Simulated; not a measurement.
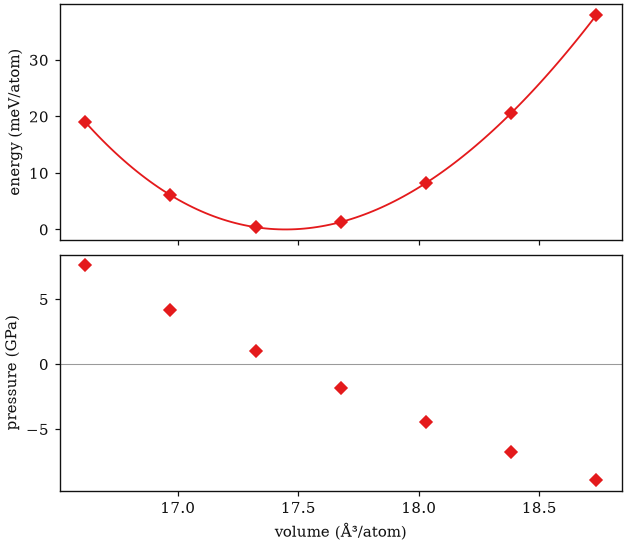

Computed with an electronic-structure code: plane-wave DFT, no spin polarisation; energies at scaled volumes of the given cell, shape and fractions fixed, counted from the fit's minimum, third-order Birch-Murnaghan fit. Level: BHLYP.

```csv
setting,value
k mesh,6×6×6
occupations,Fermi–Dirac
smearing width,0.05 eV
potentials,built-in PAW
wave cutoff,420 eV
density cutoff,1680 eV
```

The given structure:
```xyz
1
Lattice="-1.6410 1.6410 1.6410 1.6410 -1.6410 1.6410 1.6410 1.6410 -1.6410" Properties=species:S:1:pos:R:3 pbc="T T T"
Ti    0.0000    0.0000    0.0000
```

Figure. Energy and pressure against volume for Ti, space group Im-3m (No. 229).

A third-order Birch–Murnaghan fit gives V0 = 17.45 Å³/atom, B0 = 142 GPa and B′ = 3.7. The energy is 18.99 meV/atom at volume 16.62 Å³/atom and 37.97 meV/atom at 18.74 Å³/atom; the lowest computed point is at volume 17.32 Å³/atom (0.40 meV/atom). The pressure falls from 7.60 GPa at volume 16.62 Å³/atom to −8.91 GPa at 18.74 Å³/atom, and changes sign near 17.45 Å³/atom.

Limits of the calculation: coarse k mesh; the functional was run on potentials made for another functional.

Run time: the BHLYP equation of state behind this took 65 s on 2 threads of Arm Neoverse V1. The host was shared, so the time is rough. The program was a development build.
